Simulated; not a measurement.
System: LiMnO₂, space group C2/m (No. 12).

Structure:
```
CELL_PARAMETERS angstrom
2.72037 -1.40494 0.00000
2.72037 1.40494 0.00000
-2.36769 0.00000 4.80626
ATOMIC_POSITIONS crystal
Li 0.50000 0.50000 0.50000
Mn 0.00000 0.00000 0.00000
O 0.72637 0.72637 0.23377
O 0.27363 0.27363 0.76623
```

Method: Heisenberg couplings about the collinear state by the magnetic force theorem, E = - sum over ordered pairs of J e_i.e_j with unit vectors, positive J parallel, temperatures for classical moments in the order of the favoured wave vector, atoms from 1; plane waves, PAW. Level: PBE+U, collinear spin. Hubbard U_eff: Mn 3.9 eV. The state reached is ferromagnetic.

- cell charge: 0 e
- exact exchange fraction: 0
- potentials: PAW default
- wave cutoff: 420 eV
- k mesh: 12x12x6
- occupation rule: Fermi–Dirac
- occupation width: 0.05 eV
- coupling k mesh: 10x10x6

What does the calculation give for the exchange couplings J of atom 2 (Mn) to its nearest 8 shells of magnetic neighbours? The cases: 2.81 Å; 3.06 Å; 5.02 Å 1; 5.02 Å 2; 5.36 Å; 5.44 Å; 5.62 Å; 5.71 Å.

The nearest shell has J = −11.3 meV, which favours antiparallel moments; the mean-field ordering temperature is about 180 K. The least value, −11.3 meV, is that of 2.81 Å, and the largest, 0.0 meV, that of 5.02 Å 2 and 5.02 Å 1. In rising order: 2.81 Å (−11.3), 3.06 Å (−2.9), 5.62 Å (−0.3), 5.71 Å (−0.2), 5.44 Å (−0.1), 5.36 Å (−0.1), 5.02 Å 2 (0.0), 5.02 Å 1 (0.0), in meV. The number of such neighbours is 2 for 2.81 Å, 4 for 3.06 Å, 4 for 5.02 Å 1, 4 for 5.02 Å 2, 2 for 5.36 Å, 2 for 5.44 Å, 2 for 5.62 Å and 2 for 5.71 Å. The partner atom is 2 in every case.

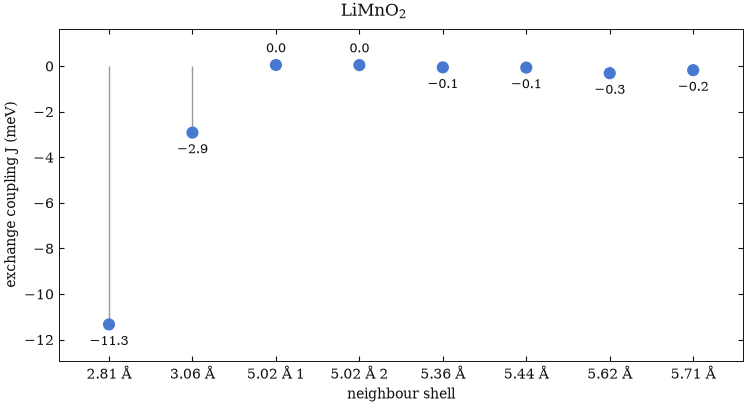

Caveats: a known weakness of the program can leave such a cell on a higher state; the couplings favour another order; the state may not be the lowest.

Timing: the run behind this (4 atoms in its input) took 3.8 min of wall time on one thread of AMD EPYC 9R45 (Zen 5), with a peak memory of 1.2 GiB. The command was `dft run input.yaml --threads 1 --pin off --max-ram 2560MiB --backend cpu --events-out ev --progress --plain --runs-dir out`. The host was shared, so the time is rough. The program was a development build.
